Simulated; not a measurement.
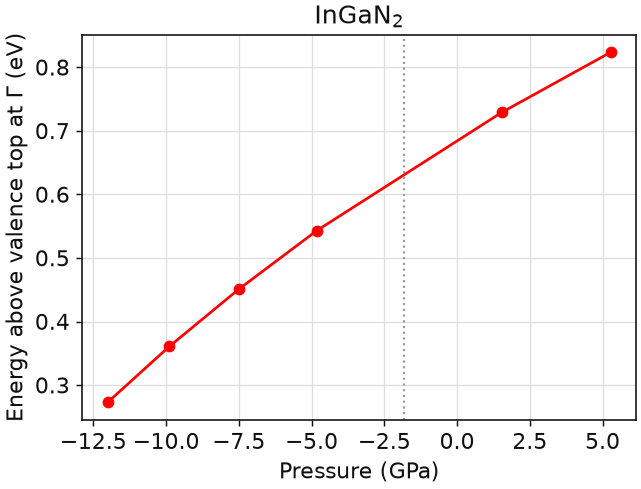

Lowest conduction level at Γ, counted from the valence-band top at Γ. One run is left out (dotted line).

System: InGaN2, space group P3m1 (No. 156), 4 atoms in the cell. The cell is scaled at fixed shape and fractional positions. At 13.89 Å³/atom, a = 3.399 Å, c = 5.552 Å (hexagonal axes). r2SCAN, built-in PAW, no spin polarisation, no spin-orbit coupling, 9×9×5 k mesh, 500 eV cutoff.

```
 pressure  Γ (eV)  volume (Å³/atom)
−12.0 GPa    0.27             14.72
 −9.9 GPa    0.36             14.44
 −7.5 GPa    0.45             14.17
 −4.8 GPa    0.54             13.89
  1.5 GPa    0.73             13.33
  5.3 GPa    0.82             13.06
```

Fill in the row for −1.8 GPa.

Answer. A fit through the other points gives 0.64 eV at Γ (a parabola). The run itself gives 0.64 eV, within 0.01 eV of the estimate.

The PAW data sets were made with another functional. LDA, GGA and most meta-GGA functionals understate gaps. The cell comes from a database of computed structures, and whether it is the stable form of this composition wasn't checked.

Wall time of the runs with 4 atoms in the input: r2SCAN band structure, 7.7 s on 2 threads of Intel Xeon 6975P-C (Granite Rapids); r2SCAN single point (6 runs), 7 to 10 s each on 2 threads of Arm Neoverse V2. This isn't a like-for-like benchmark. The hosts were shared with other jobs. The program was a development build.
